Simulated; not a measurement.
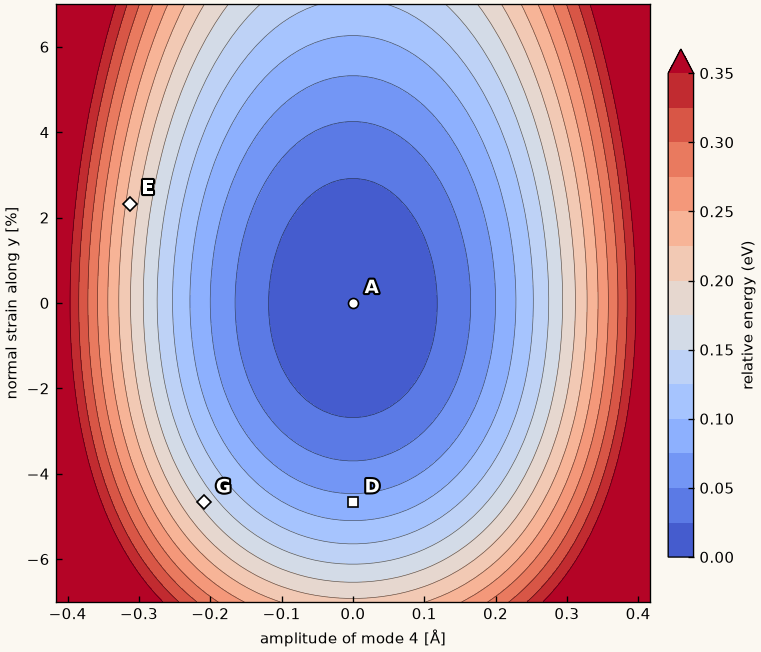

MgSe (Fm-3m, No. 225; 4 atoms in the cell). The energy is mapped over a normal mode and a strain (zone-centre modes of the 4-atom cell of this scan, which folds in the wave vector (0, 1/2, 1/2) of the primitive cell) (x, y and z along the cube axes). Coordinates scanned: (1) amplitude of mode 4 (75 cm⁻¹), largest displacement in the unstrained cell; (2) normal strain along y. Nothing is relaxed (the pattern is fixed in fractional coordinates). Grid: 9 × 7 points; 36 points were computed and 27 follow by symmetry. Points are written as (first, second). Energies are in eV per cell, from the lowest grid point. The calculation used an electronic-structure code, DFT PBEsol, scalar-relativistic, plane waves, PAW. Settings: cutoff 520 eV, k-mesh 8×8×6 in the order of the run's cell vectors, gaussian smearing 0.05 eV, no spin polarisation.

In the figure: filled contours, one colour for all values above the top of the scale, lettered points. Between grid points the surface is interpolated.

Question: Is E the lowest point of the computed grid?

Answer: No. E lies 0.216 eV above the lowest grid point, which is at (0.000 Å, 0.00 %).

Question: Rank the lettered points by energy, lowest first.

Answer: A (0.000 eV), D (0.083 eV), G (0.167 eV), E (0.216 eV).

The run behind this (4 atoms in its input) took 7.8 min on one thread of Arm Neoverse V2. The command was `dft run input.yaml --threads 1 --pin off --max-ram 2048MiB --backend cpu --events-out ev --progress --plain --runs-dir out`. The host was shared, so the time is rough. The program was a development build.
